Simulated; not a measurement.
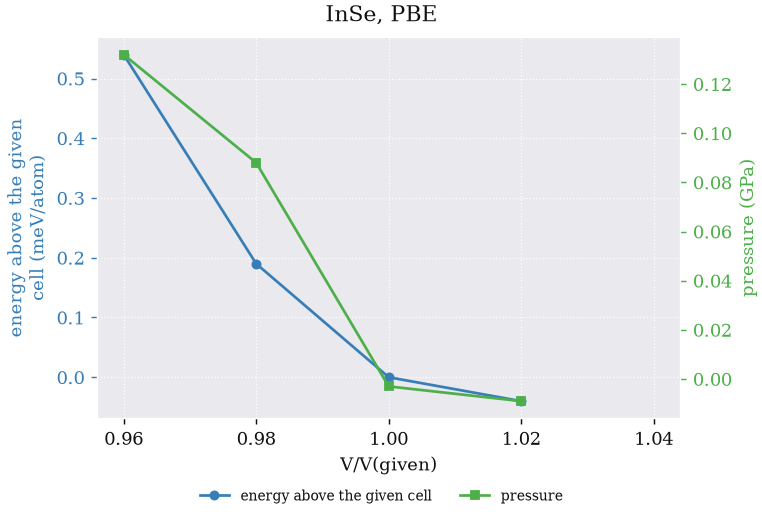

The picture above shows the energy above the given cell and pressure against V/V(given) for InSe, space group C2/m (No. 12).

Cell as given: a = 6.101 Å, b = 6.101 Å, c = 5.720 Å, α = 107.04°, β = 107.04°, γ = 39.51°; 4 atoms.

How it was computed, with an electronic-structure code: plane-wave density functional theory, PAW datasets, Gaussian smearing 0.05 eV: equation of state, the given cell scaled in volume with shape and atoms relaxed at each volume (as far as symmetry leaves them free). Level: PBE, no spin polarisation.

| setting | value |
| --- | --- |
| PAW set | soft_2 |
| wave cutoff | 420 eV |
| k mesh | 10×10×6 |

V(given) is 32.18 Å³/atom.

The point at V/V(given) 1.04 is left out of the plot. What does the calculation give there?

```json
{"V/V(given)": "1.04", "energy above the given cell (meV/atom)": "0.03", "pressure (GPa)": "-0.028"}
```

Note: no fit given, since scatter or the place of the minimum failed its tests.

Wall-clock times with 4 atoms in the input, where recorded: PBE single point, 99 s; PBE fixed-volume relaxation (4 runs), 97 s to 1.9 min each. They ran on 2 threads of Arm Neoverse V2. This isn't a like-for-like benchmark. The hosts were shared with other jobs. The program was a development build.
